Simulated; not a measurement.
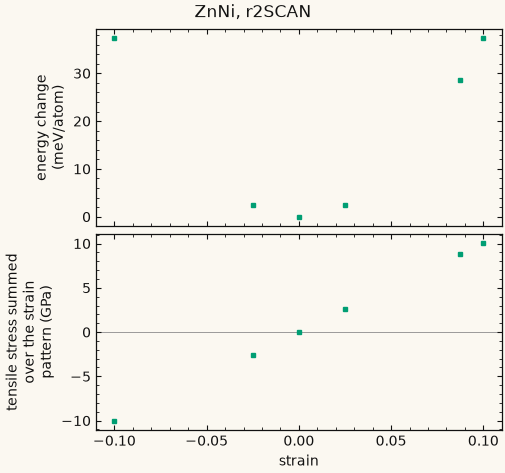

The picture above shows the energy change and tensile stress summed over the strain pattern against strain for ZnNi, space group P4/mmm (No. 123).

Structure:
```
CELL_PARAMETERS angstrom
2.75418 0.00000 0.00000
0.00000 2.75418 0.00000
0.00000 0.00000 3.21400
ATOMIC_POSITIONS crystal
Zn 0.50000 0.50000 0.50000
Ni 0.00000 0.00000 0.00000
```

How it was computed, with an electronic-structure code: homogeneous strain of a crystal along one Voigt pattern with engineering shear, fractional coordinates fixed, by plane-wave density functional theory with PAW datasets, free energies less that of the undisturbed cell; scalar-relativistic. Level: r2SCAN, no spin polarisation.

- wave cutoff: 500 eV
- k mesh: 18×18×14
- occupations: Gaussian
- smearing width: 0.15 eV
- k shift: (0, 0, 0) (mesh steps)
- start: as given
- strain pattern: (0, 0, 0, 0, 1, 0) (xx yy zz yz xz xy with engineering shear)

The points at strain −0.075, −0.025, 0.05 and 0.1 follow from computed ones by symmetry.

The points at strain −0.0750, −0.0500, 0.0375, 0.0500, 0.0625 and 0.0750 are left out of the plot. What values does the calculation give there?

```json
{"strain": "-0.0750", "energy change (meV/atom)": "21.03", "tensile stress summed over the strain pattern (GPa)": "-7.6"}
{"strain": "-0.0500", "energy change (meV/atom)": "9.37", "tensile stress summed over the strain pattern (GPa)": "-5.1"}
{"strain": "0.0375", "energy change (meV/atom)": "5.28", "tensile stress summed over the strain pattern (GPa)": "3.8"}
{"strain": "0.0500", "energy change (meV/atom)": "9.37", "tensile stress summed over the strain pattern (GPa)": "5.1"}
{"strain": "0.0625", "energy change (meV/atom)": "14.63", "tensile stress summed over the strain pattern (GPa)": "6.4"}
{"strain": "0.0750", "energy change (meV/atom)": "21.03", "tensile stress summed over the strain pattern (GPa)": "7.6"}
```

Keep in mind: no spin polarisation, a magnetic state may lie lower; reference crystal is not relaxed.

Cost: 8 of the runs behind this (r2SCAN single point; inputs of 2 atoms) took 39 s to 2.4 min of wall time each (median 1.9 min), on one thread of Arm Neoverse V1. Launch command: `dft run input.yaml --threads 1 --pin off --max-ram 2560MiB --backend cpu --events-out ev --progress --plain --runs-dir out`. The hosts were shared with other jobs. The program was a development build.
